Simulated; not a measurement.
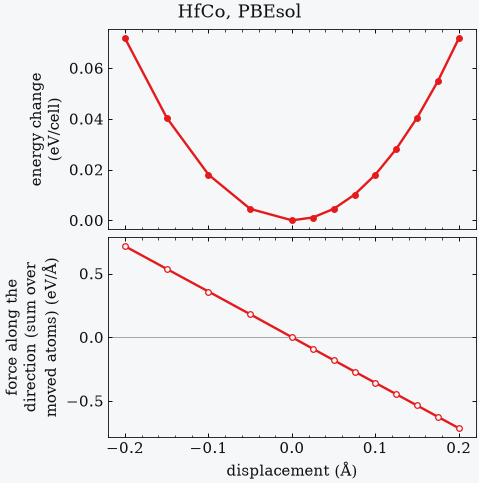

Caption: Energy change and force along the direction (sum over moved atoms) against displacement for HfCo, space group Pm-3m (No. 221).

The points at displacement −0.15, −0.05, 0.1 and 0.2 follow from computed ones by symmetry.

The energy rises on both sides of the starting structure, which is therefore the lowest of these points. The energy change is 0.0717 eV/cell at displacement −0.200 Å and 0.0717 eV/cell at 0.200 Å; the lowest computed point is at displacement 0.000 Å (0.0000 eV/cell). The force along the direction (sum over moved atoms) falls from 0.71 eV/Å at displacement −0.200 Å to −0.71 eV/Å at 0.200 Å, and changes sign near 0.000 Å. The harmonic force constant k (E = k x²/2 near the start) is 3.61 eV/Å².

How it was computed, with an electronic-structure code: all atoms of one element of a crystal moved along a line, all else fixed, by plane-wave density functional theory with PAW datasets, free energies less that of the undisturbed cell; scalar-relativistic. Level: PBEsol, no spin polarisation.

- wave cutoff: 420 eV
- k mesh: 16×16×16
- occupations: Gaussian
- smearing width: 0.15 eV
- k shift: (0, 0, 0) (mesh steps)
- start: as given
- moved element: Hf
- direction: (−0.5774, −0.5774, −0.5774) (Cartesian unit vector)

Starting cell:
```
CELL_PARAMETERS angstrom
3.16400 0.00000 0.00000
0.00000 3.16400 0.00000
0.00000 0.00000 3.16400
ATOMIC_POSITIONS crystal
Hf 0.50000 0.50000 0.50000
Co 0.00000 0.00000 0.00000
```

Limits of the calculation: no spin polarisation, a magnetic state may lie lower; reference crystal is not relaxed.

Run times: 9 of the runs behind this (PBEsol single point; inputs of 2 atoms) took 8.2 to 53 s of wall time each (median 38 s), on one thread of Arm Neoverse V1. Launch command: `dft run input.yaml --threads 1 --pin off --max-ram 2560MiB --backend cpu --events-out ev --progress --plain --runs-dir out`. The hosts were shared, so the times are rough. The program was a development build.
